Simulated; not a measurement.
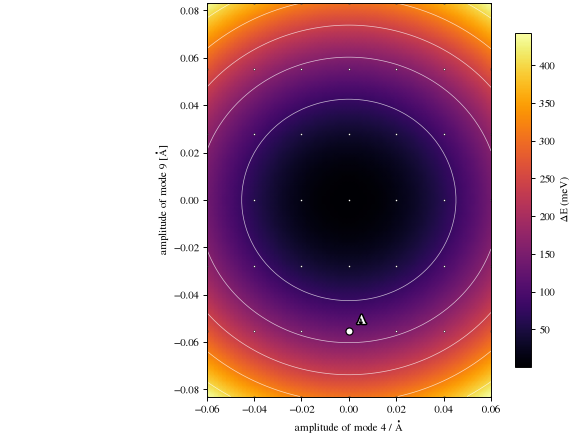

BN (P6_3mc, No. 186; 8 atoms in the cell). The energy is mapped over two normal modes frozen in (zone-centre modes of the 8-atom cell of this scan, which folds in the wave vector (0, 1/2, 1/2) of the primitive cell). Coordinates scanned: (1) amplitude of mode 4 (476 cm⁻¹), largest displacement; (2) amplitude of mode 9 (626 cm⁻¹), largest displacement. Nothing is relaxed (the cell and all other modes fixed). Grid: 7 × 7 points; 16 points were computed and 33 follow by symmetry. Points are written as (first, second). Energies are in meV per cell, from the lowest grid point. Computed with DFT LDA, scalar-relativistic, plane waves, PAW. Settings: cutoff 520 eV, k-mesh 10×10×10, gaussian smearing 0.05 eV, no spin polarisation.

In the figure: a smooth colour map with a few white contour lines, dots at the grid points, the point A. Between grid points the surface is interpolated.

Which way does the force act at A, and how strong is it?

A, at (0.00 Å, −0.055 Å), is not a stationary point. The computed force is nearly zero along the first coordinate and 4900 meV for each Å towards larger values of the second coordinate.

PAW datasets: the set soft_1.

Cost: the run behind this (8 atoms in its input) took 16 min of wall time on 2 threads of Arm Neoverse N1. Command: `dft run input.yaml --threads 2 --pin off --max-ram 4096MiB --backend cpu --events-out ev --progress --plain --runs-dir out`. The host was shared, so the time is rough. The program was a development build.
